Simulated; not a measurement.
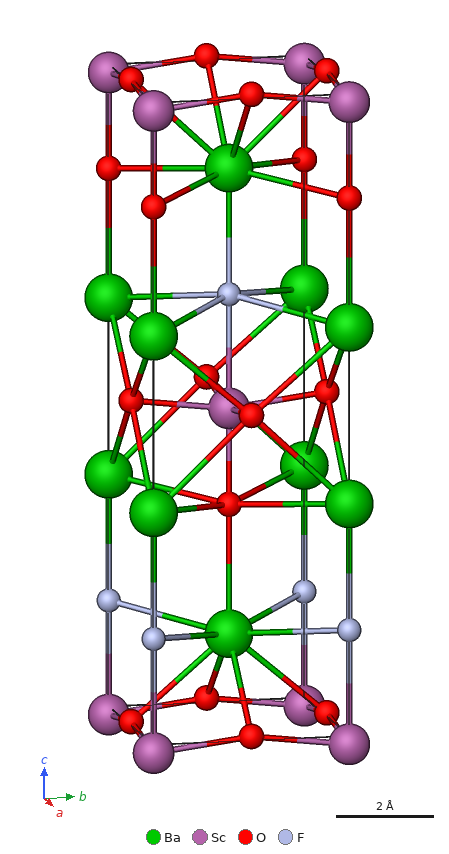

Drawn in the ball-and-stick manner and seen slightly off an axis. One conventional unit cell is framed, with atoms on its boundary repeated.

Ba2ScO3F, space group I4mm (No. 107), a = 4.147 Å, b = 4.147 Å, c = 13.527 Å, α = 90.00°, β = 90.00°, γ = 90.00°. The model was built from a structure listed in the Materials Project. Earlier steps of the study, as a rule a relaxation of our own, may have changed the cell and positions, so they can lie some per cent off the listed ones. It was run through an electronic-structure code as a DFT input.

This one geometry was computed with an electronic-structure code (DFT, plane waves, PAW) at five levels of theory: PBE with spin-orbit coupling, PBE0, HSE06, r2SCAN and PBE. It was relaxed beforehand with r2SCAN.

### Which level gives the highest pressure at this volume, and what does that say about its equilibrium volume?

Highest: PBE with spin-orbit coupling (1.9 GPa) and PBE (1.9 GPa), which points to the largest equilibrium volume. Lowest, with the smallest volume: PBE0 (-0.4 GPa), HSE06 (-0.4 GPa) and r2SCAN (0.0 GPa). Levels within 0.5 GPa of each other can't be told apart.

### How does the band gap change with the level of theory?

PBE: a gap of 3.65 eV, indirect; PBE with spin-orbit coupling: a gap of 3.65 eV, indirect; r2SCAN: a gap of 4.01 eV, indirect; HSE06: a gap of 5.03 eV, indirect; PBE0: a gap of 5.77 eV, indirect.

### Collect the results in a table.

| level | cutoff (eV) | k-mesh of the run's cell | gap (eV) | pressure (GPa) |
| --- | --- | --- | --- | --- |
| PBE with spin-orbit coupling | 420 | 8×8×8 | 3.65 | 1.9 |
| PBE0 | 420 | 6×6×6 | 5.77 | -0.4 |
| HSE06 | 420 | 6×6×6 | 5.03 | -0.4 |
| r2SCAN | 500 | 8×8×8 | 4.01 | 0.0 |
| PBE | 420 | 8×8×8 | 3.65 | 1.9 |

Gaps are taken on the k-mesh, the band path or extra points of each run.

Timing: 5 timed runs behind this (inputs of 7 atoms) took 12 s to 5.4 min of wall time each (median 52 s), on 4 threads of Arm Neoverse V2. Among them: PBE band structure, 12 s; r2SCAN single point, 17 s; HSE06 single point, 5.4 min; PBE0 single point, 5.4 min. Launch command: `dft run input.yaml --threads 4 --pin off --max-ram 5529MiB --backend cpu --events-out ev --progress --plain --runs-dir out`. This isn't a like-for-like benchmark. The hosts were shared, and the program was a development build.
